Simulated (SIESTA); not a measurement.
**A series of single points on HfS**

System: HfS (2 atoms in the cell).
Method: Kohn-Sham DFT of a periodic cell, PBE, PseudoDojo 0.4 standard, converted to PSML, no spin polarisation (SIESTA 5.4.2).

The 7 runs differ only in the geometry, by an even scaling of the cell at fixed fractional positions. The structure derives from a Materials Project entry.

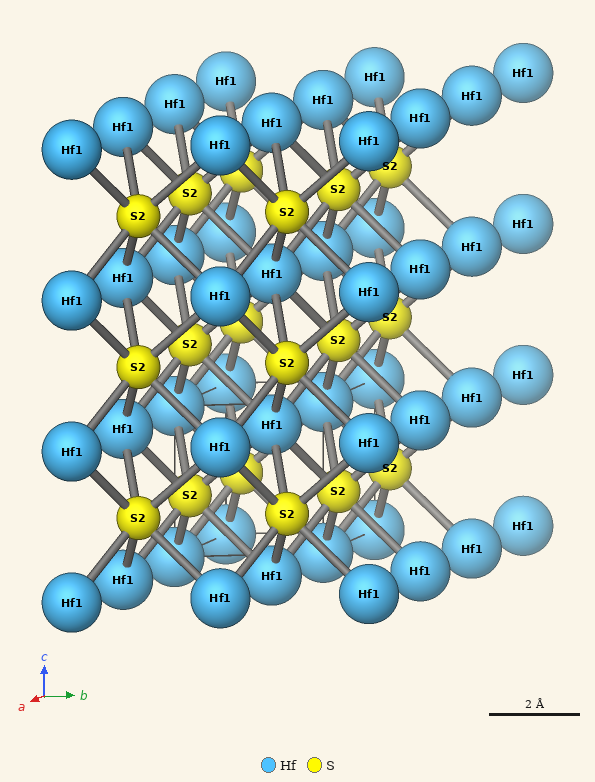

Figure 1. The structure of run 4 (ball-and-stick view of the cell of the calculation, repeated 3 × 2 × 3, seen slightly off an axis; atoms are numbered from 1 in the order of the input).

### The input of run 4
```
SystemName                      HfS
SystemLabel                     HfS
NumberOfSpecies                 2
NumberOfAtoms                   2
%block ChemicalSpeciesLabel
  1  72 Hf
  2  16 S
%endblock ChemicalSpeciesLabel

UseStructFile                   true

%block kgrid.MonkhorstPack
    9   0   0  0.0
    0   9   0  0.0
    0   0   8  0.0
%endblock kgrid.MonkhorstPack
XC.Functional                   GGA
XC.Authors                      PBE
PAO.BasisSize                   DZP
PAO.EnergyShift                 0.002 Ry
Mesh.Cutoff                     800 Ry
OccupationFunction              FD
ElectronicTemperature           0.05 eV
MaxSCFIterations                120
SCF.MustConverge                false
SCF.Mixer.Method                Pulay
SCF.Mixer.Weight                0.25
SCF.Mixer.History               8
SCF.DM.Tolerance                5.0e-05
SCF.H.Tolerance                 1.0e-03 eV
WriteForces                     true
Charge.Mulliken                 end
Charge.Hirshfeld                end
Charge.Voronoi                  end
SaveRho                         true
SaveElectrostaticPotential      true
```

### File HfS.STRUCT_IN of run 4
```
   3.3851959966     0.0000000000     0.0000000000
  -1.6925979983     2.9316657298     0.0000000000
   0.0000000000     0.0000000000     3.4292359600
2
1  72    0.0000000000     0.0000000000     0.0000000000
2  16    0.6666666667     0.3333333333     0.5000000000
```

Command:
```bash
siesta HfS.fdf > HfS.out 2>&1
```

Run 2 has the same physical settings and fractional positions; its lattice vectors (Å) are:
```
   3.339444    0.000000    0.000000
  -1.669722    2.892044    0.000000
   0.000000    0.000000    3.382889
```

### Results, with one run withheld

```csv
run,volume per atom (Å³),"free energy per atom, from the lowest run given (meV)",pressure (GPa)
1,15.995,65.15,16.06
2,16.336,?,?
3,16.676,16.01,7.38
4,17.016,4.29,3.73
5,17.357,0.00,0.40
6,17.697,2.42,−2.60
7,18.037,10.83,−5.26
```

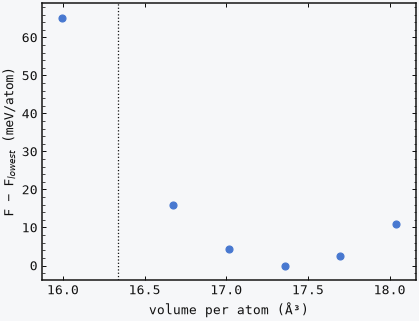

Figure 2. Free energy per atom of the runs given; the dotted line marks run 2.

Fit the runs given and predict run 2.

A cubic polynomial in V^(−2/3) (the Birch–Murnaghan form), fitted to the 6 runs given, misses them by at most 0.01 meV per atom. With x = V^(−2/3) − 0.15062 Å⁻², it reads F = 2.4524 + 2962.3 x + 8.7975e+05 x² + 1.0001e+06 x³ (meV per atom). At run 2 it gives 35.95 meV per atom, and the run itself gives 35.97. The slope of the fit gives a pressure −dF/dV of 11.48 GPa there, and the run prints 11.51 GPa. The fit has its minimum at 17.399 Å³ per atom, where V d²F/dV² gives 159 GPa. Cell shape and fractional positions are held, so this is the stiffness under even scaling; the relaxed bulk modulus wasn't computed.

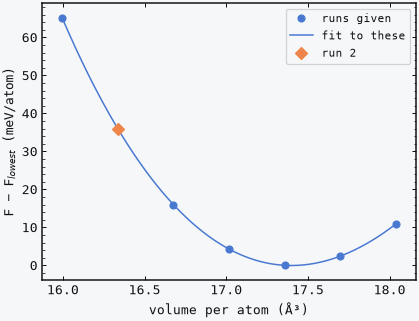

Figure 3. The fit and the withheld run.

### Some lines of the output (run 2)
```
[...]
outcell: Cell volume (Ang**3)        :     32.6713
stepf: Fermi-Dirac step function
siesta: Etot    =     -1837.371620
siesta: FreeEng =     -1837.372545
        iscf     Eharris(eV)        E_KS(eV)     FreeEng(eV)     dDmax    Ef(eV) dHmax(eV)
siesta: E_KS(eV) =            -1837.8774
siesta: E_KS - E_eggbox =     -1837.8774
siesta: Etot    =     -1837.877357
siesta: FreeEng =     -1837.878342
siesta:         Fermi =      -4.257639
siesta: Cell volume =         32.671334 Ang**3
    Orbital volume contribution        =           2.402944 eV
```

Notes: Points of doubt noted for this run: mulliken charges of long orbitals. Spin–orbit coupling is left out, which matters for Hf. With a small basis of atomic orbitals these values can differ much from converged plane-wave results.

Cost: 7 timed runs behind this (PBE single point; inputs of 2 atoms) needed 62 to 68 s of wall time each (median 65 s), on one thread of Arm Neoverse V1. Launch command of the longest: `siesta < HfS.fdf > HfS.out 2>&1`. The hosts were shared, so the times are rough.
